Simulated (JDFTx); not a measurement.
## Ru: 7 runs along one coordinate

System: Ru (P6₃/mmc, 2 atoms in the cell).
Method: Kohn-Sham DFT of a periodic cell, PBE, PseudoDojo-SR-PBE-0.5-standard, no spin polarisation (JDFTx 1.7.0 (patched build)).

The 7 runs differ only in the geometry, by an even scaling of the cell at fixed fractional positions. The structure derives from an entry of the Crystallography Open Database.

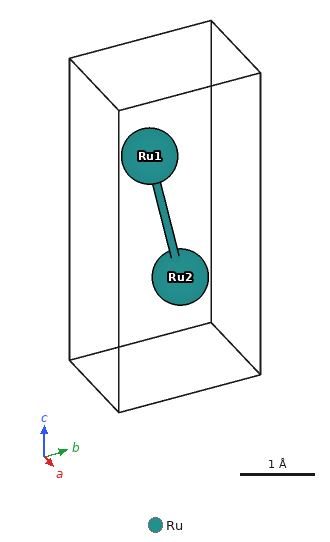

Figure 1. The structure of run 4 (ball-and-stick view of the cell of the calculation, seen slightly off an axis; atoms are numbered from 1 in the order of the input).

**Input of run 4**
```
lattice \
    5.1132209480    -2.5566104740     0.0000000000 \
    0.0000000000     4.4281792362     0.0000000000 \
    0.0000000000     0.0000000000     8.0916182930
coords-type Lattice
ion Ru     0.6666666667     0.3333333333     0.7500000000 1
ion Ru     0.3333333333     0.6666666667     0.2500000000 1

ion-species pseudo/Ru.upf
elec-cutoff 42 336
elec-ex-corr gga-PBE
kpoint-folding 11 11 6
elec-smearing Fermi 0.0018374661
elec-n-bands 23
electronic-SCF nIterations 100 energyDiffThreshold 1e-09
electronic-minimize nIterations 30 energyDiffThreshold 1e-7
forces-output-coords Cartesian

dump-name run.$VAR
dump End Ecomponents EigStats BandEigs Kpoints Forces Stress ElecDensity Dtot KEdensity
```

Command:
```bash
jdftx -c 1 -i Ru.in -o Ru.out
```

Lattice vectors (Å) and fractional positions of run 4:
```
   2.705800    0.000000    0.000000
  -1.352900    2.343292    0.000000
   0.000000    0.000000    4.281900
Ru  0.666667  0.333333  0.750000
Ru  0.333333  0.666667  0.250000
```

Run 6 differs from it as follows:
```diff
-    5.1132209480    -2.5566104740     0.0000000000 \
-    0.0000000000     4.4281792362     0.0000000000 \
-    0.0000000000     0.0000000000     8.0916182930
+    5.1805078874    -2.5902539436     0.0000000000 \
+    0.0000000000     4.4864514350     0.0000000000 \
+    0.0000000000     0.0000000000     8.1980991657
```

**Results, with one run withheld**

```csv
run,volume per atom (Å³),"free energy per atom, from the lowest run given (meV)",pressure (GPa)
1,12.760,87.51,29.21
2,13.032,45.62,20.25
3,13.303,18.08,12.26
4,13.575,3.33,5.14
5,13.846,0.00,−1.21
6,14.118,?,?
7,14.389,22.71,−11.91
```

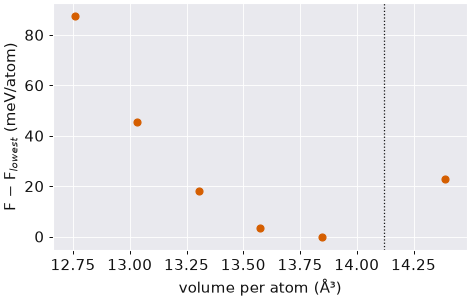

Figure 2. Free energy per atom of the runs given; the dotted line marks run 6.

Fit the runs given and predict run 6.

A cubic polynomial in V^(−2/3) (the Birch–Murnaghan form), fitted to the 6 runs given, misses them by at most 0.03 meV per atom. With x = V^(−2/3) − 0.17667 Å⁻², it reads F = 7.7796 + 5676.4 x + 1.0166e+06 x² + 2.1962e+06 x³ (meV per atom). At run 6 it gives 6.83 meV per atom, and the run itself gives 6.83. The slope of the fit gives a pressure −dF/dV of −6.82 GPa there, and the run prints −6.87 GPa. The two needn't agree exactly: the fit is approximate, and the printed stress carries an error of its own. The fit has its minimum at 13.795 Å³ per atom, where V d²F/dV² gives 311 GPa. Cell shape and fractional positions are held, so this is the stiffness under even scaling; the relaxed bulk modulus wasn't computed.

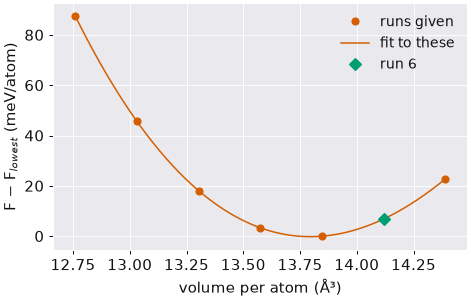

Figure 3. The fit and the withheld run.

**Some lines of the output (run 6)**
```
[...]
unit cell volume = 190.541
     Etot =     -190.5151045235992342
        F =     -190.5157575650995909
	HOMO-LUMO gap: +0.000854
	Optical gap  : +0.002430 at state 18 ( [ +0.000000 +0.363636 +0.333333 ] spin 0 )
```

Time and hardware: 7 timed runs behind this (PBE equation of state; inputs of 2 atoms) took 62 to 71 s of wall time each (median 64 s), on one thread of Intel Xeon Platinum 8488C (Sapphire Rapids). The hosts were shared, so the times are rough.
